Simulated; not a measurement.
**Mo₂N (slab): density, localisation and related maps**

```yaml
crystal:
  lattice:
    - [4.25344, 0.00000, 0.00000]
    - [0.00000, 4.25344, 0.00000]
    - [0.00000, 0.00000, 21.18624]
  atoms:
    - { symbol: Mo, position: [0.00000, 0.50000, 0.40120] }
    - { symbol: N, position: [0.50000, 0.50000, 0.40525] }
    - { symbol: Mo, position: [0.50000, 0.00000, 0.40930] }
    - { symbol: Mo, position: [0.00000, 0.00000, 0.49539] }
    - { symbol: N, position: [0.00000, 0.50000, 0.49491] }
    - { symbol: Mo, position: [0.50000, 0.50000, 0.50425] }
    - { symbol: Mo, position: [0.50000, 0.00000, 0.58679] }
    - { symbol: N, position: [0.00000, 0.00000, 0.59966] }
    - { symbol: Mo, position: [0.00000, 0.50000, 0.58896] }
```

Relaxed with some atoms held in place (force components of up to 1.6 eV/Å remain on those); computed without spin polarisation.

The calculation used DFT PBE, scalar-relativistic, plane waves, PAW.

The density is the valence pseudo-density of a PAW calculation; it isn't the true density close to the nuclei.

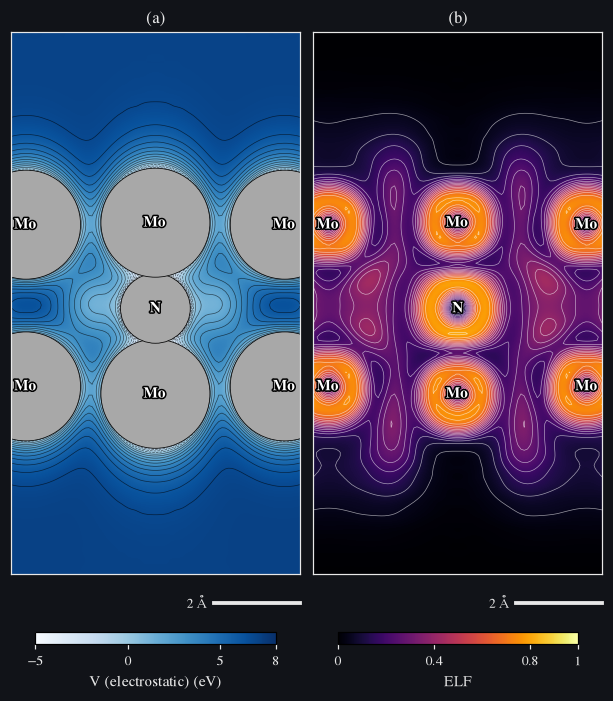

Figure 1. (a) electrostatic potential (local pseudopotential plus Hartree) felt by an electron; (b) electron localisation function on the (11̄0) plane of the calculation cell, a cut from vacuum to vacuum. Grey discs cover the atomic cores in the potential map.

What do the fields say about this system?

- The plane passes through Mo and N nuclei.
- Mo–N (1.99 Å): the ELF peaks at about 0.80 in the valence shell of N, 0.6 Å from its nucleus, and drops to about 0.25 between the two atoms.
- The features right at Mo lie inside the PAW spheres, where the map follows smoothed inner orbitals and isn't to be read closely.
- Outside the cores the potential energy rises away from the atoms and is highest in the vacuum; its zero is arbitrary.

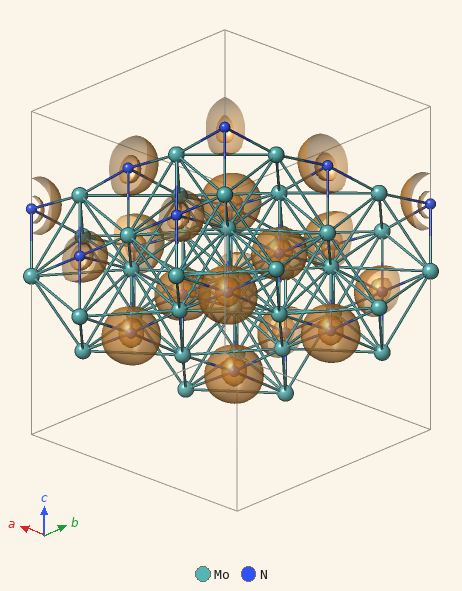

Figure 2. Isosurface of the ELF at 0.65 (orange), seen at an oblique angle. Core shells and regions of very low density are left out. Sticks mark near contacts.

What do the ELF domains correspond to?

The ELF exceeds this value in three regions wrapped around N (the valence shell of each), counted in one cell of 9 atoms. Counts are for one cell; the picture repeats the cell along the surface. Along the contacts the grid gives the following. Mo–Mo (2.75 Å): the ELF is about 0.40 at the midpoint.

Metal or insulator at this level of theory?

It has no gap at the Fermi level in this calculation.

A run of the PBE relaxation behind this (9 atoms in its input) took 1.9 min of wall time on 2 threads of Arm Neoverse V2, with a peak memory of 0.71 GiB. The command was `dft run input.yaml --threads 2 --pin off --max-ram 5120MiB --backend cpu --events-out ev --progress --plain --runs-dir out`. The host was shared, so the time is rough. The program was a development build.
